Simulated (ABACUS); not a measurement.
# Zn: geometry relaxation (part 1 of 5)

- system: Zn (P6₃/mmc, 2 atoms in the cell)
- method: Kohn-Sham DFT of a periodic cell, PBE, SG15 ONCV 1.2 PBE, no spin polarisation (ABACUS 3.10.1)

The structure derives from an entry of the Crystallography Open Database.

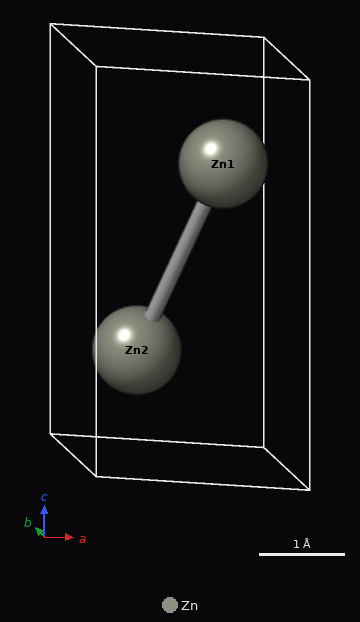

*The starting structure (ball-and-stick view of the cell of the calculation, seen slightly off an axis; atoms are numbered from 1 in the order of the input).*

Near neighbours in the crystal (not all of them lie inside the picture): Zn has 12 Zn at 2.67 to 2.92 Å.

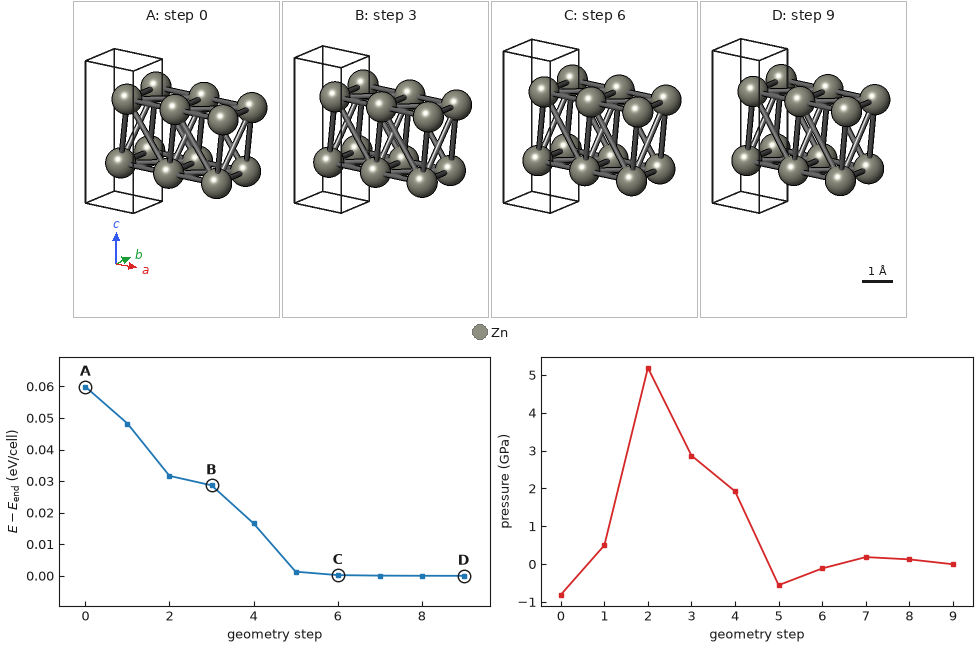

*Frames of the relaxation (ball-and-stick view of the cell of the calculation, repeated 3 × 2 × 1, seen slightly off an axis) above the curves, on which the letters mark them (steps are counted from 0).*

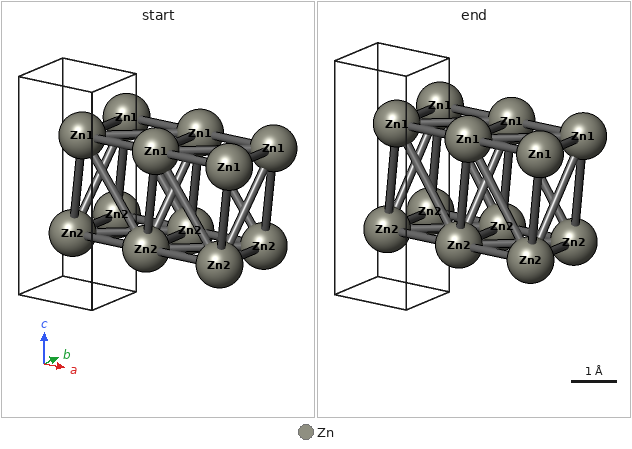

*Before (left) and after (right) the relaxation, at one scale (ball-and-stick view of the cell of the calculation, repeated 3 × 2 × 1, seen slightly off an axis).*

Over 9 geometry steps the energy falls by 59.9 meV per cell of the calculation. All forces vanish by symmetry, so only the cell relaxes. Pressure: −0.81 GPa at the start and 0.00 GPa at the end. No atom moves by more than 0.005 Å relative to the cell. The volume changes by +2.0 %, with a = b 2.670 → 2.604 Å (−2.5 %), c 4.966 → 5.323 Å (+7.2 %). Distances before and after: Zn1–Zn2 2.923 → 3.057 Å, Zn1–Zn1 2.670 → 2.604 Å. The space group stays P6_3/mmc (No. 194). (Atoms are counted from 1 in the order of the input.)

The input and output of the run follow.

**Input**
```
INPUT_PARAMETERS
suffix              Zn
calculation         cell-relax
basis_type          pw
pseudo_dir          ./
symmetry            1
dft_functional      pbe
ecutwfc             84
pseudo_rcut         10
nspin               1
nbands              24
ks_solver           dav
smearing_method     fd
smearing_sigma      0.00367493
scf_thr             1e-08
scf_nmax            100
mixing_type         broyden
mixing_beta         0.7
cal_force           1
cal_stress          1
relax_nmax          60
force_thr_ev        0.02
relax_method        cg
out_stru            1
stress_thr          1
kpar                4
```

**File STRU**
```
ATOMIC_SPECIES
Zn 65.3800 Zn_ONCV_PBE-1.2.upf

LATTICE_CONSTANT
1.8897261246

LATTICE_VECTORS
2.6700000000 0.0000000000 0.0000000000
-1.3350000000 2.3122878281 0.0000000000
0.0000000000 0.0000000000 4.9660000000

ATOMIC_POSITIONS
Direct

Zn
0.0
2
0.6666666667 0.3333333333 0.7500000000 1 1 1
0.3333333333 0.6666666667 0.2500000000 1 1 1
```

**File KPT**
```
K_POINTS
0
Gamma
9 9 5 0 0 0
```

Command:
```bash
OMP_NUM_THREADS=1 mpirun -np 4 abacus > log
```

**What the program printed**
```
ABACUS v3.10.1

               Atomic-orbital Based Ab-initio Computation at UStc

 ------------------------------------------------------------------------------------

 READING GENERAL INFORMATION
                           global_out_dir = OUT.Zn/
                           global_in_card = INPUT
                               pseudo_dir = ./
                              orbital_dir =
                                    DSIZE = 4
                                    GSIZE = 1

 READING UNITCELL INFORMATION
                                    ntype = 1
                  lattice constant (Bohr) = 1.88973
              lattice constant (Angstrom) = 1

 READING ATOM TYPE 1
                               atom label = Zn
                      L=0, number of zeta = 1
                      L=1, number of zeta = 1
                      L=2, number of zeta = 1
             number of atom for this type = 2

                        TOTAL ATOM NUMBER = 2
DIRECT COORDINATES
    atom                   x                   y                   z     mag                  vx                  vy                  vz
taud_Zn1            0.6666666667        0.3333333333        0.7500000000  0.0000        0.0000000000        0.0000000000        0.0000000000
taud_Zn2            0.3333333333        0.6666666667        0.2500000000  0.0000        0.0000000000        0.0000000000        0.0000000000

                          Volume (Bohr^3) = 206.898
                             Volume (A^3) = 30.6591

 Lattice vectors: (Cartesian coordinate: in unit of a_0)
                +2.67                  +0                  +0
               -1.335            +2.31229                  +0
                   +0                  +0              +4.966
 Reciprocal vectors: (Cartesian coordinate: in unit of 2 pi/a_0)
            +0.374532           +0.216236                  -0
                   -0           +0.432472                  -0
                   +0                  -0           +0.201369
 The esolver type has been set to : ksdft_pw

                PAO radial cut off (Bohr) = 10

 Read in pseudopotential file is Zn_ONCV_PBE-1.2.upf
                     pseudopotential type = NC
          exchange-correlation functional = PBE
                 nonlocal core correction = 0
                        valence electrons = 20
                                     lmax = 2
                           number of zeta = 0
                     number of projectors = 6
                           L of projector = 0
                           L of projector = 0
                           L of projector = 1
                           L of projector = 1
                           L of projector = 2
                           L of projector = 2
     initial pseudo atomic orbital number = 0

 SETUP THE ELECTRONS NUMBER
            electron number of element Zn = 20
      total electron number of element Zn = 40
            AUTOSET number of electrons:  = 40
                           occupied bands = 20
                                   NBANDS = 24
                                   NLOCAL = 18

%%%%%%%%%%%%%%%%%%%%%%%%%%%%%%%%%%%%%%%%%%%%%%%%%%%%%%%%%%%%%%%%%%%%%%%%%%%%%%%%%%%%%%%%%%%%%%%%%%%%%%%%%%
 Warning: the number of valence electrons in pseudopotential > 12 for Zn: [Ar] 3d10 4s2
 Pseudopotentials with additional electrons can yield (more) accurate outcomes, but may be less efficient.
 If you're confident that your chosen pseudopotential is appropriate, you can safely ignore this warning.
%%%%%%%%%%%%%%%%%%%%%%%%%%%%%%%%%%%%%%%%%%%%%%%%%%%%%%%%%%%%%%%%%%%%%%%%%%%%%%%%%%%%%%%%%%%%%%%%%%%%%%%%%%

 SETUP THE PLANE WAVE BASIS
 energy cutoff for charge/potential (unit:Ry) = 336
            fft grid for charge/potential = [ 30, 30, 60 ]
                        fft grid division = [ 1, 1, 1 ]
        big fft grid for charge/potential = [ 30, 30, 60 ]
                                     nbxx = 54000
                                     nrxx = 54000

 SETUP PLANE WAVES FOR CHARGE/POTENTIAL
                    number of plane waves = 21517
                         number of sticks = 583

 PARALLEL PW FOR CHARGE/POTENTIAL
     PROC   COLUMNS(POT)             PW
        1            583          21517
 --------------- sum -------------------
        1            583          21517
                            number of |g| = 1091
                                  max |g| = 30.3778
                                  min |g| = 0

----------- Double Check Mixing Parameters Begin ------------
mixing_type: broyden
mixing_beta: 0.7
mixing_gg0: 1
mixing_gg0_min: 0.1
mixing_ndim: 8
----------- Double Check Mixing Parameters End ------------

 LATTICE VECTORS: (CARTESIAN COORDINATE: IN UNIT OF A0)
                +2.67                  +0                  +0
               -1.335            +2.31229                  +0
                   +0                  +0              +4.966
                       right hand lattice = 1
                                   NORM_A = 2.67
                                   NORM_B = 2.67
                                   NORM_C = 4.966
                           ALPHA (DEGREE) = 90
                           BETA  (DEGREE) = 90
                           GAMMA (DEGREE) = 120

 The lattice vectors have been changed (STRU_SIMPLE.cif)

(for optimal symmetric configuration:)
                             BRAVAIS TYPE = 4
                     BRAVAIS LATTICE NAME = 04. Hexagonal cell
                                    ibrav = 4
                                    IBRAV = 4
                                  BRAVAIS = HEXAGONAL CELL
                       LATTICE CONSTANT A = 2.67
                                C/A RATIO = 1.85993
Original cell was already a primitive cell.
                        ROTATION MATRICES = 24
              PURE POINT GROUP OPERATIONS = 12
                   SPACE GROUP OPERATIONS = 24
                                       C2 = 3
                                       C3 = 2
                                       C4 = 0
                                       C6 = 0
                                       S1 = 3
                                       S3 = 0
                                       S4 = 0
                                       S6 = 2
                              POINT GROUP = D_3d
                                       C2 = 7
                                       C3 = 2
                                       C4 = 0
                                       C6 = 2
                                       S1 = 7
                                       S3 = 2
                                       S4 = 0
                                       S6 = 2
               POINT GROUP IN SPACE GROUP = D_6h

 SETUP K-POINTS
                                    nspin = 1
                   Input type of k points = Monkhorst-Pack(Gamma)
                                   nkstot = 405
                       right hand lattice = 1
(for reciprocal lattice: )
                             BRAVAIS TYPE = 4
                     BRAVAIS LATTICE NAME = 04. Hexagonal cell
                                    ibrav = 4
                       right hand lattice = 1
(for k-lattice: )
                             BRAVAIS TYPE = 4
                     BRAVAIS LATTICE NAME = 04. Hexagonal cell
                                    ibrav = 4
                       right hand lattice = 1
                        ROTATION MATRICES = 24
                               nkstot_ibz = 36
K-POINTS REDUCTION ACCORDING TO SYMMETRY
     IBZ    DIRECT_X    DIRECT_Y    DIRECT_Z  WEIGHT  ibz2bz
       1  0.00000000  0.00000000  0.00000000  0.0025       0
       2 -0.11111111  0.11111111  0.00000000  0.0148       1
       3 -0.22222222  0.22222222  0.00000000  0.0148       2
       4 -0.33333333  0.33333333  0.00000000  0.0148       3
       5 -0.44444444  0.44444444  0.00000000  0.0148       4
       6 -0.11111111  0.22222222  0.00000000  0.0148      10
       7 -0.22222222  0.33333333  0.00000000  0.0296      11
       8 -0.33333333  0.44444444  0.00000000  0.0296      12
       9  0.44444444  0.44444444  0.00000000  0.0148      13
      10 -0.22222222  0.44444444  0.00000000  0.0148      20
      11  0.44444444  0.33333333  0.00000000  0.0296      21
      12  0.33333333  0.33333333  0.00000000  0.0049      30
      13  0.00000000  0.00000000  0.20000000  0.0049      81
      14 -0.11111111  0.11111111  0.20000000  0.0296      82
      15 -0.22222222  0.22222222  0.20000000  0.0296      83
      16 -0.33333333  0.33333333  0.20000000  0.0296      84
      17 -0.44444444  0.44444444  0.20000000  0.0296      85
      18 -0.11111111  0.22222222  0.20000000  0.0296      91
      19 -0.22222222  0.33333333  0.20000000  0.0593      92
      20 -0.33333333  0.44444444  0.20000000  0.0593      93
      21  0.44444444  0.44444444  0.20000000  0.0296      94
      22 -0.22222222  0.44444444  0.20000000  0.0296     101
      23  0.44444444  0.33333333  0.20000000  0.0593     102
      24  0.33333333  0.33333333  0.20000000  0.0099     111
      25  0.00000000  0.00000000  0.40000000  0.0049     162
      26 -0.11111111  0.11111111  0.40000000  0.0296     163
      27 -0.22222222  0.22222222  0.40000000  0.0296     164
      28 -0.33333333  0.33333333  0.40000000  0.0296     165
      29 -0.44444444  0.44444444  0.40000000  0.0296     166
      30 -0.11111111  0.22222222  0.40000000  0.0296     172
[... 6 further k points ...]

                               nkstot now = 36
[... K-POINTS DIRECT COORDINATES: 36 rows ...]

           k-point number in this process = 9
       minimum distributed K point number = 9
[... stars of the k points ...]

[... K-POINTS CARTESIAN COORDINATES: 9 rows ...]

[... K-POINTS DIRECT COORDINATES: 9 rows ...]

 SETUP PLANE WAVES FOR WAVE FUNCTIONS
     energy cutoff for wavefunc (unit:Ry) = 84
              fft grid for wave functions = [ 30, 30, 60 ]
                    number of plane waves = 3829
                         number of sticks = 187

 PARALLEL PW FOR WAVE FUNCTIONS
     PROC   COLUMNS(POT)             PW
        1            187           3829
 --------------- sum -------------------
        1            187           3829

 SETUP NONLOCAL PSEUDOPOTENTIALS IN PLANE WAVE BASIS
 Zn non-local projectors:
 projector 1 L=0
 projector 2 L=0
 projector 3 L=1
 projector 4 L=1
 projector 5 L=2
 projector 6 L=2
      TOTAL NUMBER OF NONLOCAL PROJECTORS = 36

 Init Non-Local PseudoPotential table :
 Init Non-Local-Pseudopotential done.

                                     npwx = 2713

 -------------------------------------------
 STEP OF RELAXATION : 1
 -------------------------------------------
                                 init_chg = atomic

 PW ALGORITHM --------------- ION=   1  ELEC=   1--------------------------------
 Notice: Threshold on eigenvalues was too large.
 hsover_error=0.4 > DRHO=0.0742406
 Origin diag ethr = 0.01
 New diag ethr = 0.000185602

 Density error is 0.0691522831993
                          Error Threshold = 0.000185601577889
----------------------------------------------------------
     Energy           Rydberg                 eV
----------------------------------------------------------
 E_KohnSham     -800.6387455427      -10893.2489789528
 E_Harris       -807.9230257508      -10992.3566956121
 E_Fermi        1.1693300483         15.9095514994
----------------------------------------------------------

 PW ALGORITHM --------------- ION=   1  ELEC=   2--------------------------------

 Density error is 0.0200705378586
                          Error Threshold = 0.000172880707998
----------------------------------------------------------
     Energy           Rydberg                 eV
----------------------------------------------------------
 E_KohnSham     -800.6594333569      -10893.5304511054
 E_Harris       -797.1503693207      -10845.7871855658
 E_Fermi        1.1450254881         15.5788709939
----------------------------------------------------------

 PW ALGORITHM --------------- ION=   1  ELEC=   3--------------------------------

 Density error is 0.000343571516026
                          Error Threshold = 5.01763446465e-05
----------------------------------------------------------
     Energy           Rydberg                 eV
```

Timing: the PBE cell relaxation behind this (2 atoms in its input) took 85 s of wall time on 4 MPI ranks of AMD EPYC 7R43 (Zen 3). The host was shared with other jobs, which can slow a run.
